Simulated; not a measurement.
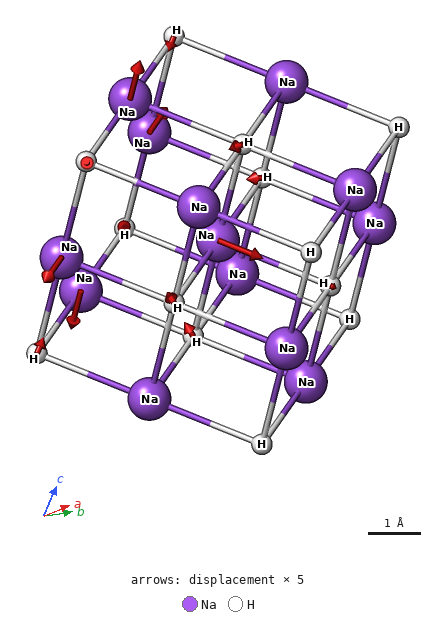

A relaxation of a defect cell of composition Na27H26 (cell charge +1). The starting structure is drawn; red arrows show the displacements, 5 times their true length.

A ball-and-stick model of the atoms within 4.2 Å of the atom that moves most (axes of the cell of the calculation (origin shifted)), seen from a free direction.

The calculation used DFT, PBE, plane-wave PAW, default files, scalar-relativistic. Settings: plane-wave cutoff 420 eV; k-point mesh 3 × 3 × 3; occupations fermi dirac; smearing width 0.01 eV; no spin polarisation; atoms relaxed in a fixed cell; force threshold 0.03 eV/Å; at most 40 steps.

Atoms of which element are displaced furthest, and by how much?

Answer. Sodium: up to 0.19 Å, against 0.07 Å for hydrogen.

Describe the change and its energy.

Answer. After 2 geometry steps the energy has fallen by 0.557 eV per cell of the calculation. The largest force component goes from 0.74 to 0.016 eV/Å. The largest moves, 0.19 Å, are those of Na atoms. By element the largest moves are Na 0.19 Å, H 0.07 Å. The cell stays as it was. Some distances before and after: H–Na 2.386 → 2.219 Å, Na–Na 3.375 → 3.240 Å, H–Na 2.386 → 2.439 Å, H–Na 2.386 → 2.350 Å. Among the angles between lasting bonds that change: H–Na–H 180.0° → 168.1°, H–Na–H 90.0° → 96.0°. The run took 120 s on 1 thread of Arm Neoverse V2, with other jobs on the host, peak memory 1.3 GiB.

Limits of the set-up: the cell is charged, on a uniform background, and energies carry no finite-size correction.
